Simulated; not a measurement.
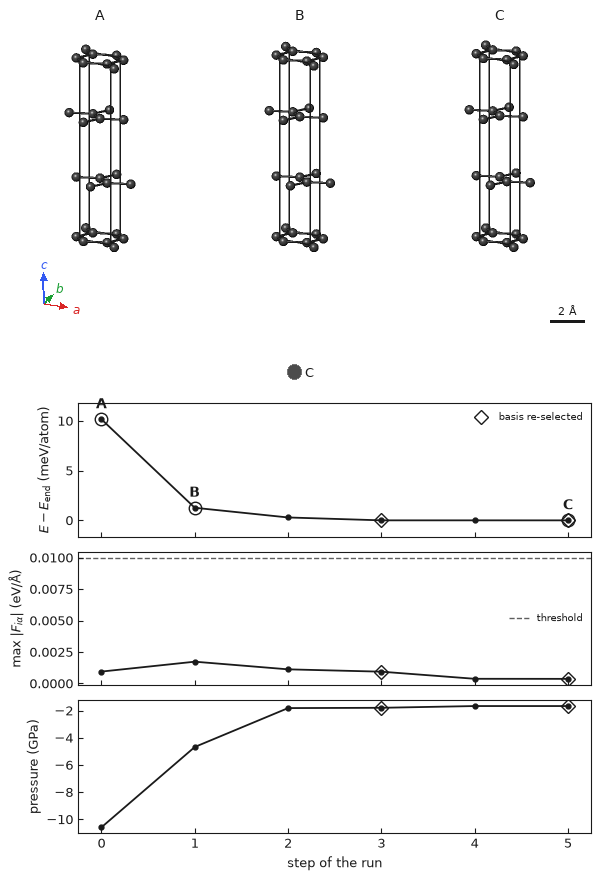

Frames of a relaxation of a crystal of C (set up in C2/m), marked on the history of the run. A ball-and-stick model of the conventional cell (3 times the calculation's cell), seen slightly off an axis. Lengths and directions refer to the drawn axes.

Case: volume × 1.10, shape and atoms relaxed.

The calculation used DFT PBE+D3(BJ), scalar-relativistic, plane waves, PAW.

Input
```yaml
crystal:
  lattice:
    - [2.1636861953, -1.2492222295, -0.0116047279]
    - [2.1636861953, 1.2492222295, -0.0116047279]
    - [-1.4207244406, 0.0, 3.6201174734]
  atoms:
    - { symbol: C, position: [0.8333524286, 0.8333524286, 5.68698e-05] }
    - { symbol: C, position: [0.1666475714, 0.1666475714, 0.9999431302] }
basis:
  ecutwfc: 420
kpoints:
  mp_grid: { grid: [14, 14, 8] }
hamiltonian:
  xc: pbe
  dispersion: d3bj
scf:
  occupations: { method: gaussian, width: 0.02 }
output:
  forces: true
  stress: true
  eigenvalues: true
relax:
  adjacent_minimum: "off"
  f_tol: 0.01
  max_steps: 30
  cell: { stress_tol: 0.1, fix: [volume] }
```

Run as
```bash
dft run input.yaml --threads 1 --pin off --max-ram 2560MiB --backend cpu --events-out ev --progress --plain --runs-dir out
```

Describe the path.

Answer. Over 3 accepted moves (5 points after the start) the energy falls by 10.2 meV per atom. The largest force component goes from 0.00095 to 0.00037 eV/Å. The pressure goes from −10.58 to −1.67 GPa. The SCF was repeated twice at an unchanged geometry on a basis and grid sized afresh for the cell, which shifted the energy by 0.3 meV per atom at most. The atoms keep their places relative to the cell (all moves are under 0.005 Å). The drawn cell changes at constant volume: a = b 2.498 → 2.469 Å (−1.2 %), c 10.837 → 11.099 Å (+2.4 %). Some distances before and after: C1–C2 1.442 → 1.425 Å. The space group, which depends on the tolerance, stays R-3m (No. 166). Energy changes below include the shifts from bases selected anew. From step 0 to 1: energy −8.9 meV per atom. From step 1 to 5: energy −1.3 meV per atom.

| step | E − E(0), meV/atom | largest force component, eV/Å | pressure, GPa | note |
| --- | --- | --- | --- | --- |
| 0 | 0.00 | 0.0009 | -10.58 |  |
| 1 | -8.89 | 0.0017 | -4.68 |  |
| 2 | -9.87 | 0.0011 | -1.81 |  |
| 3 | -10.16 | 0.0009 | -1.79 | same geometry, new basis |
| 4 | -10.16 | 0.0004 | -1.66 |  |
| 5 | -10.16 | 0.0004 | -1.67 | same geometry, new basis |

Cost: the PBE+D3(BJ) fixed-volume relaxation behind this (2 atoms in its input) needed 22 s on one thread of Arm Neoverse V2. The host was shared, and the program was a development build.
